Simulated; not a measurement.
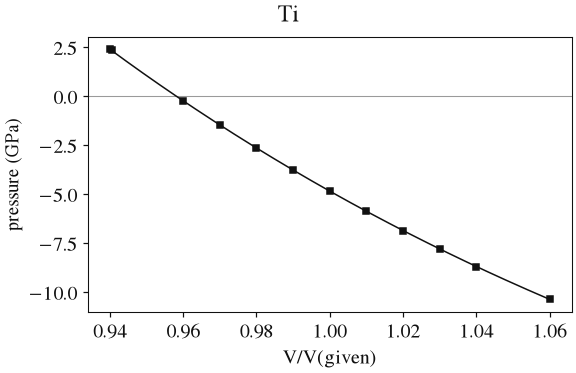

The plot gives the computed pressure against V/V(given) for Ti, space group Fm-3m (No. 225).

Starting cell:
```yaml
crystal:
  lattice:
    - [0.00000, 2.03000, 2.03000]
    - [2.03000, 0.00000, 2.03000]
    - [2.03000, 2.03000, 0.00000]
  atoms:
    - { symbol: Ti, position: [0.00000, 0.00000, 0.00000] }
```

Calculation: periodic Kohn-Sham DFT of a crystal at fixed atoms, scaled to the stated factor times the given cell; pressure positive in compression. Level: LDA.

- method: frozen-core PAW
- relativity: scalar
- k mesh: 15×15×15
- occupations: Fermi–Dirac
- smearing width: 0.05 eV
- wave cutoff: 420 eV
- PAW set: soft_2

V(given) is 16.73 Å³/atom.

The numbers behind the figure:

| V/V(given) | pressure (GPa) |
| --- | --- |
| 0.9400 | 2.4 |
| 0.9405 | 2.3 |
| 0.9600 | −0.2 |
| 0.9700 | −1.5 |
| 0.9800 | −2.6 |
| 0.9900 | −3.8 |
| 1.0000 | −4.8 |
| 1.0100 | −5.9 |
| 1.0200 | −6.8 |
| 1.0300 | −7.8 |
| 1.0400 | −8.7 |
| 1.0600 | −10.4 |

Keep in mind: PAW files made with PBE.

Time and hardware: 12 timed runs behind this needed 1.6 to 4.5 s of wall time each (median 1.9 s), on one thread of Arm Neoverse V2. Launch command: `dft run input.yaml --threads 1 --pin off --max-ram 3072MiB --backend cpu --events-out ev --progress --plain --runs-dir out`. The hosts were shared, so the times are rough. The program was a development build.
